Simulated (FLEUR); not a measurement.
# Energy of HgS along an even scaling of the cell

System: HgS (Fm-3m, 2 atoms in the cell).
Method: Kohn-Sham DFT of a periodic cell, AM05, all-electron, no spin polarisation (FLEUR MaX-R8.1 (later development tree)).

The 5 runs differ only in the geometry, by an even scaling of the cell at fixed fractional positions. The structure derives from a Materials Project entry.

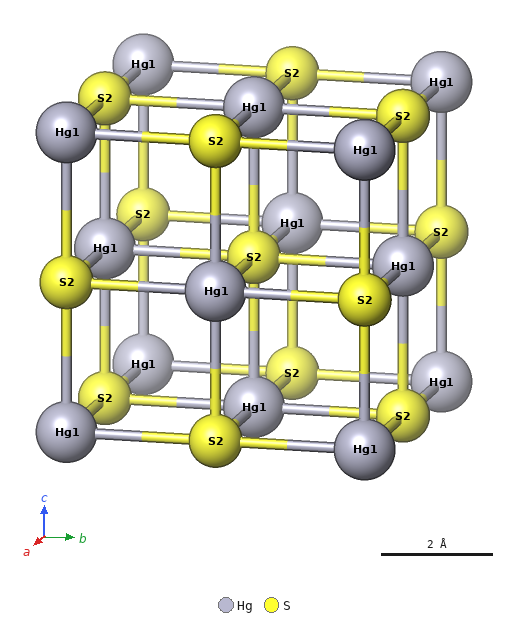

Figure 1. The structure of run 3 (ball-and-stick view of the cell 4 times as large as that of the calculation, set on its symmetry axes, seen slightly off an axis; atoms are numbered from 1 in the order of the input).

### Input of run 3
```
<?xml version="1.0" encoding="UTF-8" standalone="no"?>
<fleurInput fleurInputVersion="0.39">
   <comment>
      HgS                                                                                                 
   </comment>
   <calculationSetup>
      <cutoffs Kmax="4.41" Gmax="13.7" GmaxXC="13.7" numbands="0"/>
      <scfLoop itmax="60" minDistance="0.00001" maxIterBroyd="15" imix="Anderson" alpha="0.05" precondParam="0.0" spinf="2.0" sdNocoIR="T"/>
      <coreElectrons ctail="T" frcor="F" kcrel="0" coretail_lmax="0"/>
      <xcFunctional name="LibXC" relativisticCorrections="F">
         <LibXCName exchange="gga_x_am05" correlation="gga_c_am05"/>
      </xcFunctional>
      <magnetism jspins="1"/>
      <soc l_soc="F" theta="0.0" phi="0.0" spav="F"/>
      <expertModes spex="0" secvar="F"/>
      <geometryOptimization l_f="F" forcealpha="1.0" forcemix="BFGS" epsdisp="0.00001" epsforce="0.00001"/>
      <ldaU l_linMix="F" mixParam="0.05" spinf="1.0"/>
   </calculationSetup>
   <cell>
      <bzIntegration valenceElectrons="26.0" mode="hist" fermiSmearingEnergy="0.00183747">
         <kPointListSelection listName="default-1"/>
         <!-- k-points included here -->
         <xi:include xmlns:xi="http://www.w3.org/2001/XInclude" href="kpts.xml"> </xi:include>
      </bzIntegration>
      <!-- symmetry operations included here -->
      <xi:include xmlns:xi="http://www.w3.org/2001/XInclude" href="sym.xml"> </xi:include>
      <bulkLattice scale="1.0000000000">
         <bravaisMatrix>
            <row-1>    0.0000000000000000     5.2737815281193186     5.2737815281193186</row-1>
            <row-2>    5.2737815281193186     0.0000000000000000     5.2737815281193186</row-2>
            <row-3>    5.2737815281193186     5.2737815281193186     0.0000000000000000</row-3>
         </bravaisMatrix>
      </bulkLattice>
   </cell>
   <atomSpecies>
      <species name="Mercury (Hg)" element="Hg" atomicNumber="80">
         <mtSphere radius="2.52" gridPoints="859" logIncrement="0.016"/>
         <atomicCutoffs lmax="10" lnonsphr="8"/>
         <electronConfig flipSpins="F">
            <coreConfig>(1s1/2) (2s1/2) (2p1/2) (2p3/2) (3s1/2) (3p1/2) (3p3/2) (4s1/2) (3d3/2) (3d5/2) (4p1/2) (4p3/2) (4d3/2) (4d5/2) (4f5/2) (4f7/2)</coreConfig>
            <valenceConfig>(5s1/2) (5p1/2) (5p3/2) (6s1/2) (5d3/2) (5d5/2)</valenceConfig>
         </electronConfig>
         <energyParameters s="6" p="6" d="5" f="5"/>
         <lo type="SCLO" l="0" n="5" eDeriv="0"/>
         <lo type="SCLO" l="1" n="5" eDeriv="0"/>
         <lo type="SCLO" l="1" n="5" eDeriv="1"/>
         <lo type="SCLO" l="2" n="5" eDeriv="2"/>
         <lo type="SCLO" l="3" n="5" eDeriv="2"/>
      </species>
      <species name="Sulfur (S)" element="S" atomicNumber="16">
         <mtSphere radius="2.22" gridPoints="757" logIncrement="0.015"/>
         <atomicCutoffs lmax="9" lnonsphr="7"/>
         <electronConfig flipSpins="F">
            <coreConfig>(1s1/2) (2s1/2) (2p1/2) (2p3/2)</coreConfig>
            <valenceConfig>(3s1/2) (3p1/2) (3p3/2)</valenceConfig>
            <stateOccupation state="(3p1/2)" spinUp="0.666667" spinDown="0.666667"/>
            <stateOccupation state="(3p3/2)" spinUp="1.333333" spinDown="1.333333"/>
         </electronConfig>
         <energyParameters s="3" p="3" d="3" f="4"/>
         <lo type="SCLO" l="0" n="3" eDeriv="2"/>
         <lo type="SCLO" l="1" n="3" eDeriv="2"/>
         <lo type="SCLO" l="2" n="3" eDeriv="2"/>
         <lo type="SCLO" l="3" n="4" eDeriv="2"/>
      </species>
   </atomSpecies>
   <atomGroups>
      <atomGroup species="Mercury (Hg)">
         <relPos label="                   1">.0000000000 .0000000000 .0000000000</relPos>
         <force calculate="T" relaxXYZ="TTT"/>
      </atomGroup>
      <atomGroup species="Sulfur (S)">
         <relPos label="                   2">1.000/2.000 1.000/2.000 1.000/2.000</relPos>
         <force calculate="T" relaxXYZ="TTT"/>
      </atomGroup>
   </atomGroups>
   <output dos="F" band="F" slice="F">
      <checks vchk="F" cdinf="F"/>
      <bandDOS minEnergy="-.5*Htr" maxEnergy="0.5*Htr" sigma="0.015" storeEVData="T"/>
      <vacuumDOS vacdos="F" integ="F" star="F" nstars="0" locx1="0.0" locy1="0.0" locx2="0.0" locy2="0.0" nstm="0" tworkf="0.0"/>
      <unfoldingBand unfoldBand="F" supercellX="1" supercellY="1" supercellZ="1"/>
      <plotting iplot="0" polar="F">
         <plot TwoD="T" vec1="  1.0  0.0  0.0" vec2="  0.0  1.0  0.0" vec3="  0.0  0.0  1.0" zero="  0.0  0.0  0.0" file="plot"/>
      </plotting>
      <chargeDensitySlicing numkpt="0" minEigenval="0.0" maxEigenval="0.0" nnne="0" pallst="F"/>
      <specialOutput eonly="F"/>
      <moessbauerParams electricFieldGradient="T" isomerShift="T" coreHyperfine="T" valenceHyperfine="T"/>
      <magneticCircularDichroism mcd="F" energyLo="-10.0" energyUp="0.0"/>
   </output>
  <!-- We include the file relax.xml here to enable relaxations (see documentation) -->
  <xi:include xmlns:xi="http://www.w3.org/2001/XInclude" href="relax.xml"> <xi:fallback/> </xi:include>
</fleurInput>
```

Command:
```bash
inpgen -f crystal.txt -profile fastHighL; fleur_MPI
```

Lattice vectors (Å) and fractional positions of run 3:
```
   0.000000    2.790765    2.790765
   2.790765    0.000000    2.790765
   2.790765    2.790765    0.000000
Hg  0.000000  0.000000  0.000000
S   0.500000  0.500000  0.500000
```

Run 4 has the same physical settings and fractional positions; its lattice vectors (Å) are:
```
   0.000000    2.827490    2.827490
   2.827490    0.000000    2.827490
   2.827490    2.827490    0.000000
```

### Results, with one run withheld

```tsv
run	volume per atom (Å³)	free energy per atom, from the lowest run given (meV)
1	20.431	0.00
2	20.866	3.10
3	21.736	20.17
4	22.605	?
5	23.040	67.10
```

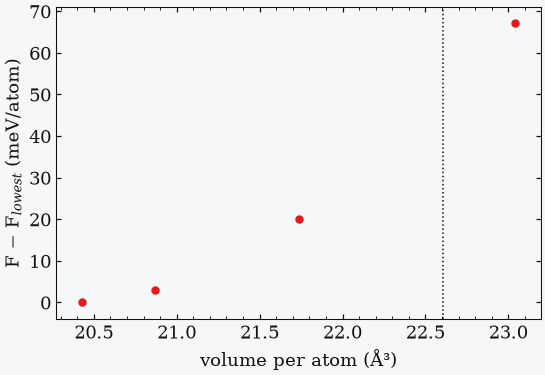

Figure 2. Free energy per atom of the runs given; the dotted line marks run 4.

Estimate the energy of run 4 from the others.

A quadratic polynomial in V^(−2/3) (the Birch–Murnaghan form), fitted to the 4 runs given, misses them by at most 0.05 meV per atom. With x = V^(−2/3) − 0.12941 Å⁻², it reads F = 13.808 − 5654.8 x + 5.7029e+05 x² (meV per atom). At run 4 it gives 48.96 meV per atom, and the run itself gives 49.15. The fit has no minimum inside this range.

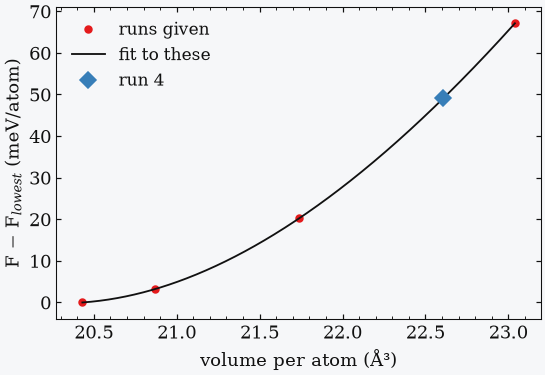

Figure 3. The fit and the withheld run.

### Output (run 4)
```
Welcome to FLEUR        (www.flapw.de)
      MaX-Release 8.1          (www.max-centre.eu)
 func_ids         135         120         135         120
The functional 'Armiento & Mattsson 05' is an exchange functional, it belongs to the 'GGA' family and is defined in the reference(s):
[1] R. Armiento and A. E. Mattsson.,  Phys. Rev. B 72, 085108 (2005)
[2] A. E. Mattsson, R. Armiento, J. Paier, G. Kresse, J. M. Wills, and T. R. Mattsson.,  J. Chem. Phys. 128, 084714 (2008)
The functional 'Armiento & Mattsson 05' is a correlation functional, it belongs to the 'GGA' family and is defined in the reference(s):
[1] R. Armiento and A. E. Mattsson.,  Phys. Rev. B 72, 085108 (2005)
[2] A. E. Mattsson, R. Armiento, J. Paier, G. Kresse, J. M. Wills, and T. R. Mattsson.,  J. Chem. Phys. 128, 084714 (2008)
 Using same functional for VXC and EXC

 ========== k-point set info ==========
 Selected k-point list: default-1
 k-point list type: mesh
 8 x 8 x 8
 Number of k points: 29

 ------------Calculation Setup---------------------------
 Number of MPI-tasks      :            1
 Number of PE/node        :            1
 Number of OMP-threads    :            1
 Most efficient MPI parallelization for:
           1          29
 Additional eigenvalue parallelization possible
 Number of basis functions:          529
 Approximate size of matrices (H+S) per k-point:         0.004 GB
 --------------------------------------------------------

 Iteration:     1   Distance:      11.09391543 me/bohr^3

 Iteration:     2   Distance:      10.08965964 me/bohr^3

 Iteration:     3   Distance:       5.62574128 me/bohr^3

 Iteration:     4   Distance:       3.40553135 me/bohr^3

 Iteration:     5   Distance:       1.01850294 me/bohr^3

 Iteration:     6   Distance:       0.66538401 me/bohr^3

 Iteration:     7   Distance:       0.28540714 me/bohr^3

 Iteration:     8   Distance:       0.05555253 me/bohr^3

 Iteration:     9   Distance:       0.03700261 me/bohr^3

 Iteration:    10   Distance:       0.00604673 me/bohr^3

 Iteration:    11   Distance:       0.00272552 me/bohr^3

 Iteration:    12   Distance:       0.00088726 me/bohr^3

 Iteration:    13   Distance:       0.00014073 me/bohr^3

 Iteration:    14   Distance:       0.00009753 me/bohr^3

 Iteration:    15   Distance:       0.00002959 me/bohr^3

 Iteration:    16   Distance:       0.00002520 me/bohr^3

 Iteration:    17   Distance:       0.00000949 me/bohr^3

 ********************************************************************
 Run finished successfully
 Stop message:
   all done
 ********************************************************************
```

Notes: Spin–orbit coupling is left out, which matters for Hg.

Timing: 5 timed runs behind this (AM05 equation of state; inputs of 2 atoms) took 34 to 41 s of wall time each (median 36 s), on one thread of Arm Neoverse V2. The hosts were shared, so the times are rough.
